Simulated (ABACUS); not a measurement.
# Energy of GaN along an even scaling of the cell

System: GaN (F-43m, 2 atoms in the cell).
Method: Kohn-Sham DFT of a periodic cell, PBE, PseudoDojo NC SR 0.4.1 PBE standard, no spin polarisation (ABACUS 3.10.1).

The 7 runs differ only in the geometry, by an even scaling of the cell at fixed fractional positions. The structure derives from a Materials Project entry.

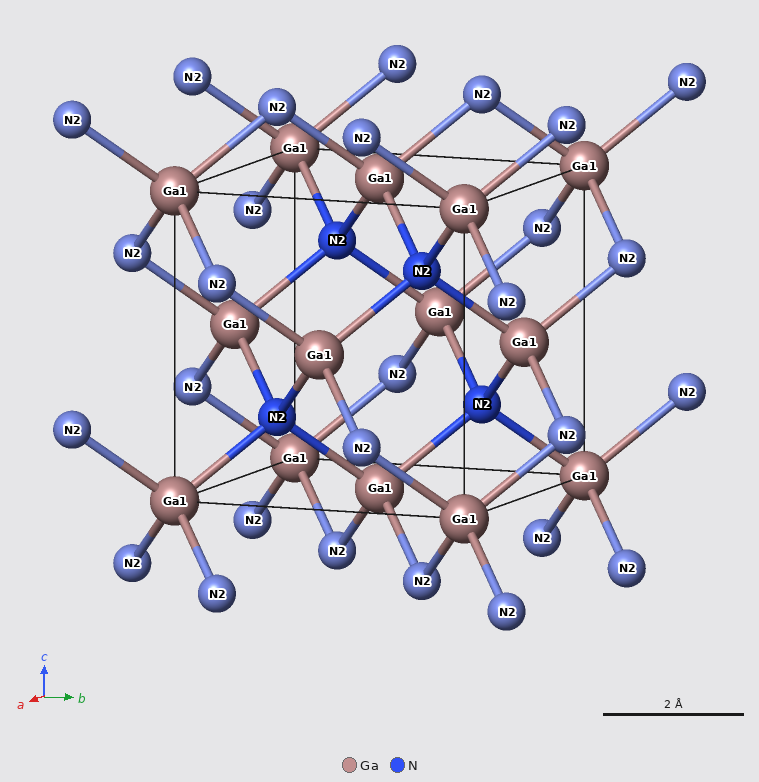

Figure 1. The structure of run 4 (ball-and-stick view of the cell 4 times as large as that of the calculation, set on its symmetry axes, seen slightly off an axis; neighbours outside the cell are drawn fainter; atoms are numbered from 1 in the order of the input).

**Input file of run 4**
```
INPUT_PARAMETERS
suffix              GaN
calculation         scf
basis_type          lcao
pseudo_dir          ./
orbital_dir         ./
symmetry            1
dft_functional      pbe
ecutwfc             100
pseudo_rcut         10
nspin               1
nbands              13
ks_solver           genelpa
smearing_method     fd
smearing_sigma      0.00367493
scf_thr             1e-07
scf_nmax            100
mixing_type         broyden
mixing_beta         0.7
cal_force           1
cal_stress          1
out_mul             1
out_chg             1
out_pot             2
out_elf             1
```

**File STRU of run 4**
```
ATOMIC_SPECIES
Ga 69.7230 Ga.upf
N 14.0070 N.upf

NUMERICAL_ORBITAL
Ga_confined-atom_8au_2s2p2d.orb
N_confined-atom_6au_2s2p1d.orb

LATTICE_CONSTANT
1.8897261246

LATTICE_VECTORS
0.0000000000 2.2535006075 2.2535006075
2.2535006075 0.0000000000 2.2535006075
2.2535006075 2.2535006075 0.0000000000

ATOMIC_POSITIONS
Direct

Ga
0.0
1
0.0000000000 0.0000000000 0.0000000000 1 1 1

N
0.0
1
0.2500000000 0.2500000000 0.2500000000 1 1 1
```

**File KPT of run 4**
```
K_POINTS
0
Gamma
10 10 10 0 0 0
```

Command:
```bash
OMP_NUM_THREADS=1 mpirun -np 4 abacus > log
```

Lattice vectors (Å) and fractional positions of run 4:
```
   0.000000    2.253501    2.253501
   2.253501    0.000000    2.253501
   2.253501    2.253501    0.000000
Ga  0.000000  0.000000  0.000000
N   0.250000  0.250000  0.250000
```

Run 3 differs from it as follows:
```diff
-out_chg             1
-out_pot             2
-out_elf             1
-0.0000000000 2.2535006075 2.2535006075
-2.2535006075 0.0000000000 2.2535006075
-2.2535006075 2.2535006075 0.0000000000
+0.0000000000 2.2383759866 2.2383759866
+2.2383759866 0.0000000000 2.2383759866
+2.2383759866 2.2383759866 0.0000000000
```

**Results, with one run withheld**

| run | volume per atom (Å³) | free energy per atom, from the lowest run given (meV) | pressure (GPa) | gap on the mesh (eV) |
| --- | --- | --- | --- | --- |
| 1 | 10.757 | 69.87 | 21.03 | 2.65 |
| 2 | 10.986 | 43.48 | 15.97 | 2.49 |
| 3 | 11.215 | ? | ? | ? |
| 4 | 11.444 | 10.64 | 7.34 | 2.17 |
| 5 | 11.673 | 2.81 | 3.66 | 2.02 |
| 6 | 11.902 | 0.00 | 0.36 | 1.87 |
| 7 | 12.131 | 1.66 | −2.61 | 1.73 |

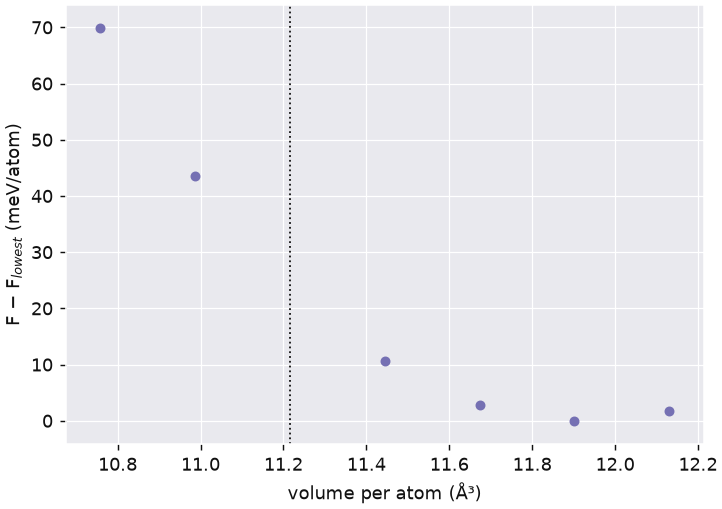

Figure 2. Free energy per atom of the runs given; the dotted line marks run 3.

Estimate the energy of run 3 from the others.

A cubic polynomial in V^(−2/3) (the Birch–Murnaghan form), fitted to the 6 runs given, misses them by at most 0.01 meV per atom. With x = V^(−2/3) − 0.19668 Å⁻², it reads F = 9.7055 + 3811.1 x + 3.7546e+05 x² + 4.8005e+05 x³ (meV per atom). At run 3 it gives 23.97 meV per atom, and the run itself gives 23.99. The slope of the fit gives a pressure −dF/dV of 11.42 GPa there, and the run prints 11.43 GPa. The fit has its minimum at 11.928 Å³ per atom, where V d²F/dV² gives 161 GPa: the bulk modulus at this level, since symmetry fixes the shape and the positions. The gap on the mesh goes, without turning, from 2.65 eV in run 1 to 1.73 eV in run 7; run 3 has 2.32 eV. These are gaps of this functional on this mesh, which can miss the band edges; they aren't the measured gap.

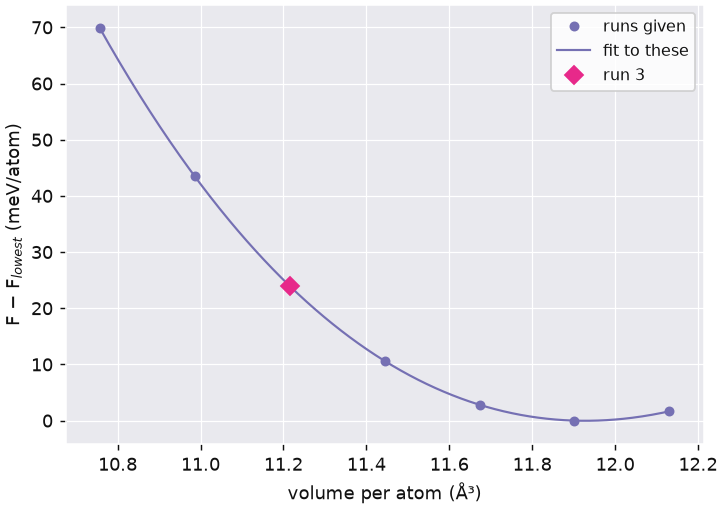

Figure 3. The fit and the withheld run.

**Some lines of the output (run 3)**
```
[...]
 E_Fermi        0.7813916950         10.6313794220
 E_Fermi        0.9920108761         13.4970003934
 E_Fermi        0.8884594740         12.0881112880
 E_Fermi        0.8849398394         12.0402242034
 E_Fermi        0.8851080446         12.0425127518
 E_Fermi        0.8852475436         12.0444107335
 E_Fermi        0.8852813596         12.0448708237
 E_Fermi        0.8852802556         12.0448558027
 E_KS(sigma->0) -173.7302433766      -2363.7212248486
 E_Fermi        0.8852801339         12.0448541467
 final etot is -2363.7212248 eV
 EFERMI = 12.044854147 eV
 TOTAL-PRESSURE: 114.272522 KBAR
 !FINAL_ETOT_IS -2363.7212248485948294 eV
```

Notes: Points of doubt noted for this run: home made orbitals.

Wall-clock times with 2 atoms in the input: PBE equation of state (6 runs), 5 to 6 s each; PBE single point, 6.4 s. They ran on 4 MPI ranks of Intel Xeon at 2.6 GHz (Ice Lake). This isn't a like-for-like benchmark. The hosts were shared, so the times are rough.
